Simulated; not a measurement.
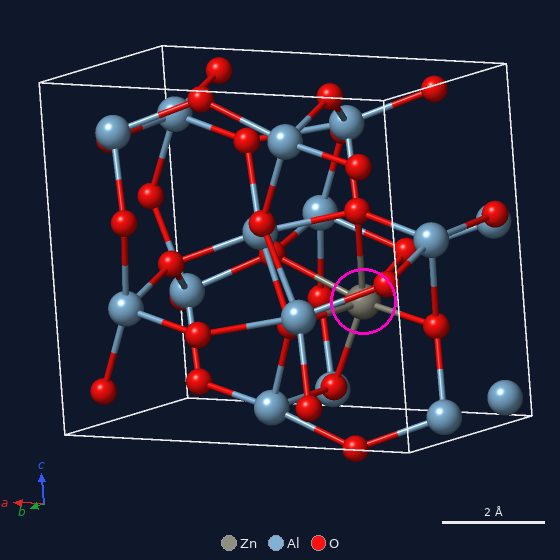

The figure gives a ball-and-stick picture of the atoms, viewed from a general direction. One supercell is framed, with atoms on its boundary repeated. The host is Al$_{2}$O$_{3}$, in a cell of 40 sites, and the cell is neutral. A ring marks the defect's site.

Identify the point defect.

Zinc on an aluminium site (a substitutional impurity). It is bonded to six O at about 2.0 to 2.1 Å.

Method: DFT PBE, scalar-relativistic, plane waves, PAW; a basis cut at 420 eV, k-grid 2×2×2, Gaussian smearing of 0.02 eV, collinear spins.

Does the cell have a net magnetic moment?

Yes, a net moment of 1.0 μB per cell in this solution.

The atoms were relaxed in the host's cell with the program, DFT PBE, scalar-relativistic, plane waves, PAW.

Time and hardware: the PBE relaxation behind this (40 atoms in its input) took 41 s of wall time on 8 threads of Arm Neoverse V2, with a peak memory of 1.2 GiB. The machine was shared, and the program was a development build.
